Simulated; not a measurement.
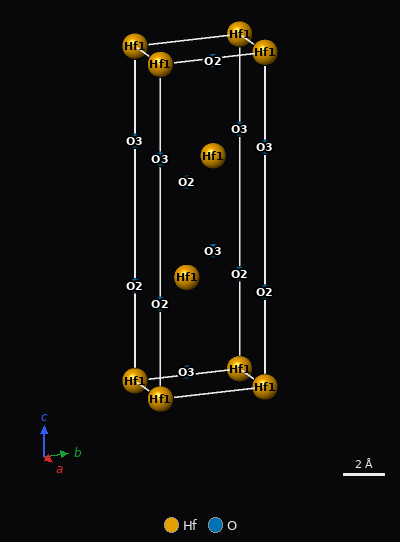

Figure 1. The structure as given in the input (ball-and-stick view of the cell 3 times as large as that of the calculation, set on its symmetry axes, seen slightly off an axis; atoms are numbered from 1 in the order of the input). An atom can appear more than once, as a periodic image.

Single-point calculation of HfO2

HfO2 (R-3m, 3 atoms in the cell), computed with DFT, PBE, plane waves, PAW, no spin polarisation.

The structure derives from an entry of the Crystallography Open Database. Some settings of this run were made unusual or wrong on purpose. Figures and captions count atoms from 1; the log counts them from 0 in places.

### Input file
```yaml
crystal:
  lattice:
    - [0.0, 4.8329745, 4.8329745]
    - [4.8329745, 0.0, 4.8329745]
    - [4.8329745, 4.8329745, 0.0]
  atoms:
    - { symbol: Hf, position: [0.0, 0.0, 0.0] }
    - { symbol: O, position: [0.2838621859, 0.2838621859, 0.2838621859] }
    - { symbol: O, position: [0.7161378141, 0.7161378141, 0.7161378141] }
basis:
  ecutwfc: 420
kpoints:
  mp_grid: { grid: [8, 8, 8] }
hamiltonian:
  xc: pbe
scf:
  occupations: { method: gaussian, width: 0.05 }
  max_iter: 50
output:
  forces: true
  eigenvalues: true
  stress: true
```

Run as:
```bash
dft run input.yaml --threads 2 --pin off --max-ram 5120MiB --backend cpu --events-out ev --progress --plain --runs-dir out
```

### What the program printed
```
Engine: dft, x86_64-unknown-linux-gnu
Pseudopotentials: kind: paw
Pseudopotential: Hf, paw, valence charge 26, recommended cutoff 420 eV (normal), Hf.paw
Pseudopotential: O, paw, valence charge 6, recommended cutoff 420 eV (normal), O.paw
Functional definition: PBE
  parameter kappa = 0.804
  parameter beta = 0.06672455060314922
  exchange = pbe_x(kappa = kappa, mu = beta*pi^2/3)
  correlation = pbe_c(beta = beta)
Crystal: 3 atoms, lattice volume = 225.774 Å³
Basis set: ecut = 420 eV, 4477 PW (Γ), exchange–correlation on 96×96×96 points (8 copies of the dense FFT grid, shifted against one another)
Bands: 23, of which v1, the nominal top of the filled ones, is band 19 counted from 1 (18 counted from 0)
Symmetry: 12 space group operations
Space group: R-3m (ITA 166), of the structure as read, at distance tolerance 6.1e-5 Å
k-points: 65 of 512
Non-local potential: Hf, projectors of the file, l = 0: 3, l = 1: 2, l = 2: 2, l = 3: 3
Non-local potential: O, projectors of the file, l = 0: 2, l = 1: 2, l = 2: 1
PAW form: soft (Blöchl's): semilocal exchange-correlation on the pseudo side does not see the compensation charge
PAW one-centre angular grid: Hf, 590 points (default); XC on 64 Gauss nodes
PAW one-centre angular grid: O, 110 points (default); XC on 64 Gauss nodes
Initial density: superposition of atomic densities (neutral atoms: chi_scale 0, normalization atom), corrected by the library's trained network
Initial wavefunctions: pseudopotential atomic-orbital guess
Functional: x = pbe(κ = 0.804, μ = 0.2195149727645171), c = pbe(β = 0.06672455060314922)
SCF iter   1: F=—  HF=-16839.534102 eV  |F-HF|=—  |Δ(HF+E_count)|=         —  Δρ=2.95e-2  dr2=3.89e0  ethr=1.77e-3  ⟨swp⟩=5.0  Hψ=5717  notcnv=0
preconditioner: auto → LDOS  [metal: Δε(μ)=0.006 eV  Ē_g=9.464 eV  σ=0.050 eV  W_gap=0.06  n_scr=26 (ndim 8)  ℏωp=13.5 eV  f_vac=0.491  D(μ)=23.80/eV (n_scr^D=330)  β→1.0]
SCF iter   2: F=—  HF=-16839.449115 eV  |F-HF|=—  |Δ(HF+E_count)|=   8.50e-2  Δρ=5.08e-3  dr2=3.95e-2  ethr=1.77e-3  ⟨swp⟩=2.0  Hψ=2210  notcnv=0
SCF iter   3: F=—  HF=-16839.515737 eV  |F-HF|=—  |Δ(HF+E_count)|=   6.66e-2  Δρ=9.51e-3  dr2=4.04e-1  ethr=1.04e-4  ⟨swp⟩=3.3  Hψ=2236  notcnv=0  defer=2
SCF iter   4: F=—  HF=-16839.514757 eV  |F-HF|=—  |Δ(HF+E_count)|=   9.80e-4  Δρ=5.81e-3  dr2=1.90e-1  ethr=1.04e-4  ⟨swp⟩=2.5  Hψ=2158  notcnv=0  defer=1
SCF iter   5: F=—  HF=-16839.510372 eV  |F-HF|=—  |Δ(HF+E_count)|=   4.38e-3  Δρ=3.09e-3  dr2=8.00e-3  ethr=1.04e-4  ⟨swp⟩=2.0  Hψ=1785  notcnv=0
SCF iter   6: F=—  HF=-16839.509732 eV  |F-HF|=—  |Δ(HF+E_count)|=   6.41e-4  Δρ=9.28e-4  dr2=1.51e-3  ethr=2.10e-5  ⟨swp⟩=1.0  Hψ=1503  notcnv=0
SCF iter   7: F=—  HF=-16839.509701 eV  |F-HF|=—  |Δ(HF+E_count)|=   3.07e-5  Δρ=1.08e-4  dr2=3.20e-5  ethr=3.98e-6  ⟨swp⟩=1.3  Hψ=1733  notcnv=0
SCF iter   8: F=—  HF=-16839.509614 eV  |F-HF|=—  |Δ(HF+E_count)|=   8.68e-5  Δρ=9.65e-5  dr2=4.74e-5  ethr=8.41e-8  ⟨swp⟩=2.1  Hψ=2571  notcnv=0
SCF iter   9: F=—  HF=-16839.509615 eV  |F-HF|=—  |Δ(HF+E_count)|=   5.80e-7  Δρ=9.55e-5  dr2=5.14e-5  ethr=8.41e-8  ⟨swp⟩=2.3  Hψ=2657  notcnv=0
SCF iter  10: F=—  HF=-16839.509610 eV  |F-HF|=—  |Δ(HF+E_count)|=   4.87e-6  Δρ=1.82e-5  dr2=1.53e-6  ethr=8.41e-8  ⟨swp⟩=2.0  Hψ=2319  notcnv=0
SCF iter  11: F=-16839.509610 eV  HF=-16839.509610 eV  |F-HF|=9.87e-8  |Δ(HF+E_count)|=   6.62e-8  Δρ=6.13e-6  dr2=9.06e-8  ethr=2.63e-10  ⟨swp⟩=5.0  Hψ=7287  notcnv=0
SCF 1 converged in 11 iterations: F = -16839.509610 eV  dr2 = 9.06e-8
  greatest PAW one-centre occupation: 0.999 electrons in one spin orbital (limit 2), on the Hf atom at site 0 (counted from 0), in its partial waves of l = 0
```

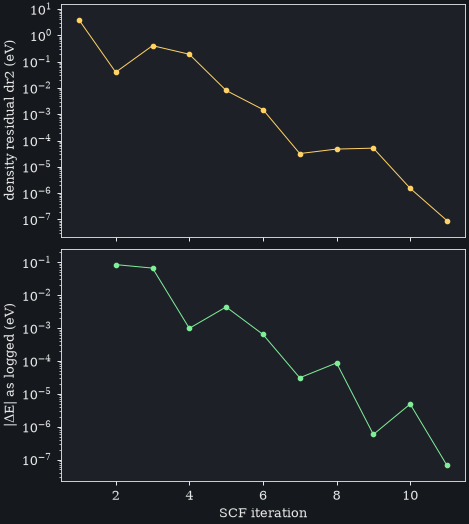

Figure 2. Convergence of the self-consistent field: density residual dr2 and size of the energy change against the SCF iteration. The residual comes down, with one marked jump up, by a factor of about 10, at step 3.

```
SCF converged after 11 iterations
Free energy (F): -16839.509610 eV
Harris-Foulkes:  -16839.509610 eV  (|F-HF|=9.87e-8)
Internal energy: -16839.493819 eV  (E = F + TS)
E sigma→0 (E₀):  -16839.501714 eV
Entropy (-TS):   -0.015791 eV (-5.264 meV/atom)
Fermi energy:    -2.520617 eV
--- Per-component energies (eV) ---
  E_band       = -707.206069
  E_kinetic    = 740.349963
  E_local      = -10355.306182  (includes V_loc(G=0)·N_el)
  E_nonlocal   = -1146.857165
  E_hartree    = 4565.073448
  E_xc         = -432.151098
  E_vxc        = -432.699389  (∫ρ·V_xc dr)
  E_paw        = -7238.639740  (= ΣΔE_a)
  E_vpaw       = 1357.162738  (= ΣTr[D̂ρ^β])
  E_aug_tail   = 0.004448  (compensation charges beyond the density's cutoff)
  E_ewald      = -2971.967492
  E_smearing   = -0.015791  (= −TS)
  E_closure    = 0.000000  (closes the sum)
  Σ components = -16839.509610   (vs F -16839.509610, Δ=0.00e0)
--- Forces (eV/Å), atoms counted from 1 ---
  atom   1  Hf    -0.00000000     0.00000000    -0.00000000
  atom   2  O      0.05527326     0.05527326     0.05527326
  atom   3  O     -0.05527326    -0.05527326    -0.05527326
  max |Σ_I F_I| component: 0.00e0 eV/Å
--- Stress (GPa, compression-positive) ---
       -4.142546       1.135275       1.135275
        1.135275      -4.142546       1.135275
        1.135275       1.135275      -4.142546
  P = ⅓ Tr σ = -4.1425 GPa (-41.425 kbar)
--- Band table (eV; the first three rows and the last of 65) ---
  k-point 0: bands = ["-67.9014", "-36.3421", "-36.3265", "-36.3265", "-17.8856", "-17.8856", "-17.8814", "-17.8744", "-17.8744", "-17.8288", "-17.8233", "-17.3162", "-17.2976", "-3.3781", "-2.9375", "-2.9375", "-2.7198", "-2.6039", "-2.6039", "-2.5605", "-2.2073", "-2.2073", "-2.1451"]
  k-point 1: bands = ["-67.9014", "-36.3421", "-36.3265", "-36.3265", "-17.8856", "-17.8856", "-17.8814", "-17.8744", "-17.8744", "-17.8288", "-17.8233", "-17.3155", "-17.2982", "-3.4127", "-2.9236", "-2.9107", "-2.7232", "-2.6157", "-2.5726", "-2.5485", "-2.2044", "-2.1999", "-2.1350"]
  k-point 2: bands = ["-67.9014", "-36.3421", "-36.3265", "-36.3265", "-17.8856", "-17.8856", "-17.8814", "-17.8744", "-17.8744", "-17.8288", "-17.8232", "-17.3136", "-17.3000", "-3.4857", "-2.8845", "-2.8342", "-2.7213", "-2.6491", "-2.5780", "-2.4681", "-2.1989", "-2.1926", "-2.0951"]
  k-point 64: bands = ["-67.9014", "-36.3421", "-36.3265", "-36.3265", "-17.8856", "-17.8856", "-17.8814", "-17.8744", "-17.8744", "-17.8288", "-17.8233", "-17.3152", "-17.2983", "-3.3261", "-2.9174", "-2.9174", "-2.6409", "-2.6266", "-2.6266", "-2.4710", "-2.2607", "-2.1999", "-2.1999"]
```

### Outcome

```tsv
quantity	value
outcome	converged
space group (tolerance 0.01 Å)	R-3m (166)
electrons treated	38
free energy	−16839.5096 eV
Fermi energy	−2.521 eV
gap on the k-point mesh	none (metallic)
pressure	−4.14 GPa
largest force (length of the vector)	0.096 eV/Å
hardware	2 threads of Intel Xeon (Granite Rapids), 32 GiB of memory available, shared host
wall time	5.4 s (CPU time 10 s)
peak memory	0.64 GiB
```

This input holds a deliberate fault: a lattice typed in bohr (`crystal.lattice`). Numbers in bohr are read as ångström, so the cell is 1.89 times too large and the atoms hardly bond. The run converged all the same; its numbers are those of the faulty input and shouldn't be used.
